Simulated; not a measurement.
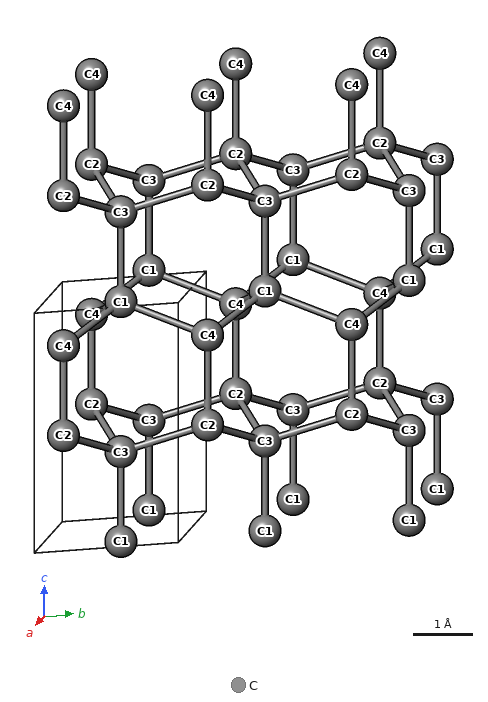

Figure 1. The input geometry of the first run (ball-and-stick view of the cell of the calculation, repeated 2 × 3 × 2, seen slightly off an axis; atoms are numbered from 1 in the order of the input). Near neighbours in the crystal (not all of them lie inside the picture): C has 4 C at 1.56 to 1.59 Å.

## Two runs on C

System: C (P6₃/mmc, 4 atoms in the cell).
Method of the first run: DFT PBEsol, scalar-relativistic, plane waves, PAW, no spin polarisation.

The structure derives from an entry of the Crystallography Open Database. Text and figures count atoms from 1; the logs count them from 0 in places.

Input, the first run:
```yaml
crystal:
  lattice:
    - [2.5925205303, 0.0, 0.0]
    - [-1.2962602652, 2.2451886391, 0.0]
    - [0.0, 0.0, 4.1608356791]
  atoms:
    - { symbol: C, position: [0.3333333333, 0.6666666667, 0.0628016598] }
    - { symbol: C, position: [0.6666666667, 0.3333333333, 0.5628016598] }
    - { symbol: C, position: [0.3333333333, 0.6666666667, 0.4371983402] }
    - { symbol: C, position: [0.6666666667, 0.3333333333, 0.9371983402] }
basis:
  ecutwfc: 420
kpoints:
  mp_grid: { grid: [12, 12, 6] }
hamiltonian:
  xc: pbesol
scf:
  occupations: { method: gaussian, width: 0.05 }
output:
  forces: true
  stress: true
  eigenvalues: true
```

Launched with:
```bash
dft run input.yaml --threads 1 --pin off --max-ram 2560MiB --backend cpu --events-out ev --progress --plain --runs-dir out
```

Hardware: 1 thread of Intel Xeon @ 2.50GHz (Skylake/Cascade Lake), 64 GiB of memory available, shared host.

Output, shortened to warnings, some set-up lines, iterations and results (the first run):
```
Basis set: ecut = 420 eV, 463 PW (Γ), exchange–correlation on 36×36×60 points (8 copies of the dense FFT grid, shifted against one another)
Symmetry: 24 space group operations
k-points: 76 of 864
Initial density: superposition of atomic densities (neutral atoms: chi_scale 0, normalization atom), corrected by the library's trained network
[...]
SCF iter   1: F=—  HF=-986.340312 eV  |F-HF|=—  |Δ(HF+E_count)|=         —  Δρ=5.79e-3  dr2=6.15e-3  ethr=1.77e-3  ⟨swp⟩=5.7  Hψ=5248  notcnv=0
SCF iter   2: F=—  HF=-986.338130 eV  |F-HF|=—  |Δ(HF+E_count)|=   2.18e-3  Δρ=2.13e-3  dr2=7.50e-4  ethr=3.84e-5  ⟨swp⟩=1.8  Hψ=1956  notcnv=0
SCF iter   3: F=—  HF=-986.337928 eV  |F-HF|=—  |Δ(HF+E_count)|=   2.02e-4  Δρ=2.76e-4  dr2=5.34e-6  ethr=4.69e-6  ⟨swp⟩=2.6  Hψ=1581  notcnv=0
SCF iter   4: F=—  HF=-986.337922 eV  |F-HF|=—  |Δ(HF+E_count)|=   5.86e-6  Δρ=2.42e-5  dr2=9.74e-8  ethr=3.33e-8  ⟨swp⟩=1.2  Hψ=983  notcnv=0
SCF iter   5: F=-986.337922 eV  HF=-986.337922 eV  |F-HF|=1.77e-9  |Δ(HF+E_count)|=   3.27e-8  Δρ=6.45e-6  dr2=4.75e-9  ethr=6.09e-10  ⟨swp⟩=2.6  Hψ=1543  notcnv=0
SCF iter   6: F=-986.337922 eV  HF=-986.337922 eV  |F-HF|=6.82e-12  |Δ(HF+E_count)|=   1.23e-9  Δρ=3.56e-7  dr2=9.53e-12  ethr=2.97e-11  ⟨swp⟩=1.1  Hψ=2773  notcnv=0
SCF 1 converged in 6 iterations: F = -986.337922 eV  dr2 = 9.53e-12
SCF converged after 6 iterations
Free energy (F): -986.337922 eV
Harris-Foulkes:  -986.337922 eV  (|F-HF|=6.82e-12)
Internal energy: -986.337922 eV  (E = F + TS)
E sigma→0 (E₀):  -986.337922 eV
Fermi energy:    14.111399 eV
--- Per-component energies (eV) ---
  E_band       = 56.562568
  E_kinetic    = 359.294073
  E_local      = -255.213485  (includes V_loc(G=0)·N_el)
  E_nonlocal   = 105.347895
  E_hartree    = 55.591213
  E_xc         = -191.174030
  E_vxc        = -237.918141  (∫ρ·V_xc dr)
  E_paw        = -380.527472  (= ΣΔE_a)
  E_vpaw       = -26.130235  (= ΣTr[D̂ρ^β])
  E_aug_tail   = 0.000035  (compensation charges beyond the density's cutoff)
  E_ewald      = -679.740554
  E_core_change = 0.084402  (= ΣΔE_core)
  E_smearing   = -0.000000  (= −TS)
  E_closure    = -0.000000  (closes the sum)
  Σ components = -986.337922   (vs F -986.337922, Δ=0.00e0)
--- Forces (eV/Å), atoms counted from 1 ---
  atom   1  C     -0.00000000     0.00000000    -0.06521647
  atom   2  C      0.00000000    -0.00000000    -0.06521647
  atom   3  C      0.00000000     0.00000000     0.06521647
  atom   4  C     -0.00000000    -0.00000000     0.06521647
  max |Σ_I F_I| component: 7.40e-17 eV/Å
--- Stress (GPa, compression-positive) ---
      -41.713712      -0.000000       0.000000
       -0.000000     -41.713712       0.000000
        0.000000       0.000000      -0.723554
  P = ⅓ Tr σ = -28.0503 GPa (-280.503 kbar)
```

The input of the second run differs as follows (lines with − go, lines with + come):
```diff
-  mp_grid: { grid: [12, 12, 6] }
+  mp_grid: { grid: [12, 11, 7] }
+  max_iter: 60
```

How does the second run compare with the first run?

The free energy of the second run is 0.01 meV per atom lower, which comes mainly from the change of mesh; a solver setting shouldn't move a converged energy. The gap on the mesh goes from 3.30 to 3.35 eV. The number of SCF iterations is the same. The irreducible k-points go from 76 to 268.

Output, shortened to warnings, some set-up lines, iterations and results (the second run):
```
Warning: crystal.symmetry: narrowed to the stabiliser of the k-point mesh — unitary ops 24 → 4; excluded 20 operations that carry a point of the 12×11×7 mesh (shift [0, 0, 0]) off the mesh (the run samples exactly the mesh kpoints.mp_grid names, as under crystal.symmetry.detect: false, and its converged state has the mesh's symmetry, not the crystal's; ε∞, the Born charges and the force constants …
Basis set: ecut = 420 eV, 463 PW (Γ), exchange–correlation on 36×36×60 points (8 copies of the dense FFT grid, shifted against one another)
Symmetry: 4 space group operations
k-points: 268 of 924
Initial density: superposition of atomic densities (neutral atoms: chi_scale 0, normalization atom), corrected by the library's trained network
[...]
SCF iter   1: F=—  HF=-986.340369 eV  |F-HF|=—  |Δ(HF+E_count)|=         —  Δρ=5.79e-3  dr2=6.15e-3  ethr=1.77e-3  ⟨swp⟩=5.7  Hψ=18901  notcnv=0
SCF iter   2: F=—  HF=-986.338187 eV  |F-HF|=—  |Δ(HF+E_count)|=   2.18e-3  Δρ=2.13e-3  dr2=7.49e-4  ethr=3.85e-5  ⟨swp⟩=1.8  Hψ=6923  notcnv=0
SCF iter   3: F=—  HF=-986.337985 eV  |F-HF|=—  |Δ(HF+E_count)|=   2.02e-4  Δρ=2.76e-4  dr2=5.37e-6  ethr=4.68e-6  ⟨swp⟩=2.6  Hψ=5591  notcnv=0
SCF iter   4: F=—  HF=-986.337979 eV  |F-HF|=—  |Δ(HF+E_count)|=   5.32e-6  Δρ=2.38e-5  dr2=9.74e-8  ethr=3.36e-8  ⟨swp⟩=1.2  Hψ=3443  notcnv=0
SCF iter   5: F=-986.337979 eV  HF=-986.337979 eV  |F-HF|=1.75e-9  |Δ(HF+E_count)|=   3.30e-8  Δρ=6.33e-6  dr2=4.69e-9  ethr=6.09e-10  ⟨swp⟩=2.7  Hψ=5632  notcnv=0
SCF iter   6: F=-986.337979 eV  HF=-986.337979 eV  |F-HF|=5.23e-12  |Δ(HF+E_count)|=   1.27e-9  Δρ=3.41e-7  dr2=9.80e-12  ethr=2.93e-11  ⟨swp⟩=1.0  Hψ=9853  notcnv=0
SCF 1 converged in 6 iterations: F = -986.337979 eV  dr2 = 9.80e-12
SCF converged after 6 iterations
Free energy (F): -986.337979 eV
Harris-Foulkes:  -986.337979 eV  (|F-HF|=5.23e-12)
Internal energy: -986.337979 eV  (E = F + TS)
E sigma→0 (E₀):  -986.337979 eV
Fermi energy:    14.138641 eV
--- Per-component energies (eV) ---
  E_band       = 56.562584
  E_kinetic    = 359.293517
  E_local      = -255.213882  (includes V_loc(G=0)·N_el)
  E_nonlocal   = 105.348824
  E_hartree    = 55.591267
  E_xc         = -191.173846
  E_vxc        = -237.917895  (∫ρ·V_xc dr)
  E_paw        = -380.527742  (= ΣΔE_a)
  E_vpaw       = -26.130548  (= ΣTr[D̂ρ^β])
  E_aug_tail   = 0.000035  (compensation charges beyond the density's cutoff)
  E_ewald      = -679.740554
  E_core_change = 0.084402  (= ΣΔE_core)
  E_smearing   = -0.000000  (= −TS)
  E_closure    = -0.000000  (closes the sum)
  Σ components = -986.337979   (vs F -986.337979, Δ=0.00e0)
--- Forces (eV/Å), atoms counted from 1 ---
  atom   1  C     -0.00001236    -0.00003456    -0.06524906
  atom   2  C      0.00001236     0.00003456    -0.06524906
  atom   3  C     -0.00001236    -0.00003456     0.06524906
  atom   4  C      0.00001236     0.00003456     0.06524906
  max |Σ_I F_I| component: 0.00e0 eV/Å
--- Stress (GPa, compression-positive) ---
      -41.710876       0.000093       0.000000
        0.000093     -41.710618       0.000000
        0.000000       0.000000      -0.723179
  P = ⅓ Tr σ = -28.0482 GPa (-280.482 kbar)
```

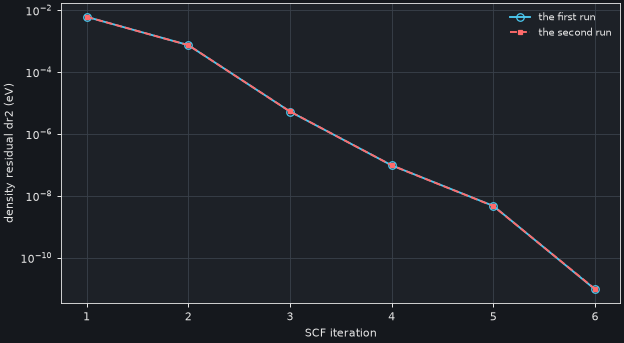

Figure 2. Convergence of the two runs: density residual dr2 against the SCF iteration. The first run takes 6 iterations in all, and the second run takes 6.

The two runs side by side:

| quantity | the first run | the second run |
| --- | --- | --- |
| outcome | converged | converged |
| free energy per atom (eV) | −246.5845 | −246.5845 |
| gap on the mesh (eV) | 3.30 | 3.35 |
| pressure (GPa) | −28.05 | −28.05 |
| largest force (eV/Å) | 0.065 | 0.065 |
| SCF iterations | 6 | 6 |
| irreducible k-points | 76 | 268 |
| plane waves at Γ | 463 | 463 |
| wall time (shared host) | 1.5 s | 4.5 s |

For the second run: A setting was made wrong on purpose: a mesh that breaks the symmetry (`kpoints.mp_grid.grid`). It hardly changed the energy here: the run converged to that of the sound run within 1 meV per atom. Warnings: the k-point mesh lowers the symmetry that the run can use.
